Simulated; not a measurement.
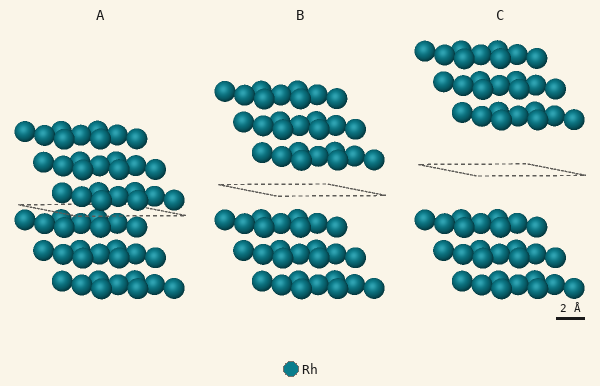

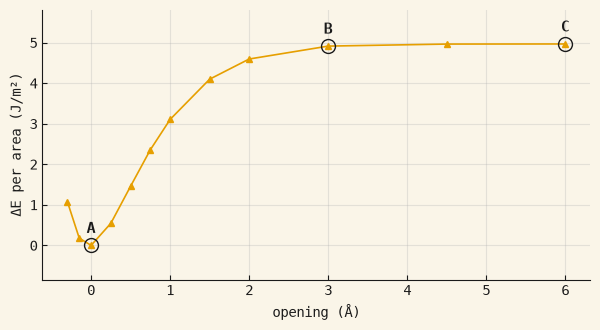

A scan of solid Rh (Fm-3m): the crystal is pulled apart rigidly along the normal of the (1 1 1) plane of the conventional cell, at a cut between a plane of Rh below and one of Rh above, 2.20 Å apart. One cut stands in each cell, which starts 13.2 Å high; nothing is relaxed, and the dashed outline marks the cut. The lettered frames are marked on the plot. Style: spheres-only. Shown: the layers on both sides of the cut, from the side, nearly along the cut plane.

Computed with DFT PBEsol, scalar-relativistic, plane waves, PAW. Set-up: plane-wave cutoff 420 eV; k-point mesh 20 × 20 × 4; occupations gaussian; smearing width 0.15 eV; no spin polarisation. Energies (free energies at the smearing named) are counted from the cell as listed in its source, which wasn't relaxed.

> Read off the main features of the energy profile.

At the widest opening, 6.00 Å, the energy has risen by 4.966 J/m², where the curve has levelled off: this is the ideal work of separation, the sum of the two unrelaxed surface energies of a slab 13.2 Å thick. The steepest rise lies between 0.25 Å and 0.50 Å, with a mean traction of about 37 GPa. Pressing the cut together by 0.30 Å costs 1.079 J/m².

The computed points:

| opening (Å) | ΔE per area (J/m²) |
| --- | --- |
| −0.30 | 1.079 |
| −0.15 | 0.180 |
| 0.00 | 0.000 |
| 0.25 | 0.545 |
| 0.50 | 1.460 |
| 0.75 | 2.359 |
| 1.00 | 3.106 |
| 1.50 | 4.098 |
| 2.00 | 4.595 |
| 3.00 | 4.913 |
| 4.50 | 4.964 |
| 6.00 | 4.966 |

Timing: 12 of the runs behind this (PBEsol single point; inputs of 6 atoms) needed 17 to 45 s of wall time each (median 25 s), on 2 threads of Arm Neoverse V2. Launch command: `dft run input.yaml --threads 2 --pin off --max-ram 5120MiB --backend cpu --events-out ev --progress --plain --runs-dir out`. The hosts were shared, so the times are rough. The program was a development build.
